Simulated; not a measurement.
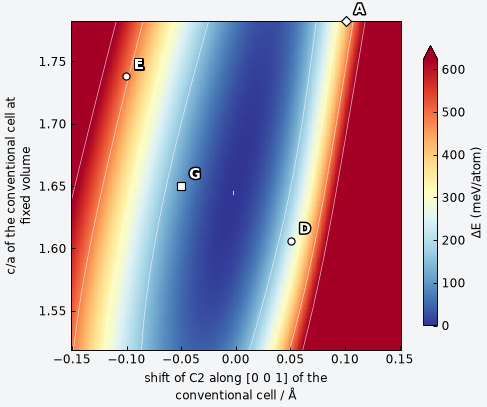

SrC2 (I4/mmm, No. 139; 3 atoms in the cell). 
- The energy is mapped over a free internal coordinate and the cell.
- Coordinates scanned: (1) shift of C2 along [0 0 1] of the conventional cell, Cartesian (0 0 1), its symmetry partners moved as symmetry demands (measured in the relaxed cell); (2) c/a of the conventional cell at fixed volume.
- Nothing is relaxed (all other coordinates fixed).
- The grid has 7 × 7 points.
- Points are written as (first, second).
- All energies are given in meV/atom relative to the lowest grid point.
- The calculation used DFT PBE, scalar-relativistic, plane waves, PAW. Settings: cutoff 520 eV, k-mesh 10×10×10, gaussian smearing 0.05 eV, no spin polarisation.

Drawn: a smooth colour map with a few white contour lines, one colour for all values above the top of the scale, lettered points. Between grid points the surface is interpolated.

Q: Is G the lowest point of the computed grid?

A: No. G lies 106 meV/atom above the lowest grid point, which is at (0.000 Å, 1.650).

Q: What kind of point is each of E, G: minimum, saddle, maximum or slope?

A: E: on a slope; G: on a slope. (In these two coordinates alone; a stationary point may lie a little off the grid point.)

Cost: the run behind this (3 atoms in its input) needed 4.5 min on one thread of Arm Neoverse V2. Launch command: `dft run input.yaml --threads 1 --pin off --max-ram 2048MiB --backend cpu --events-out ev --progress --plain --runs-dir out`. The host was shared, so the time is rough. The program was a development build.
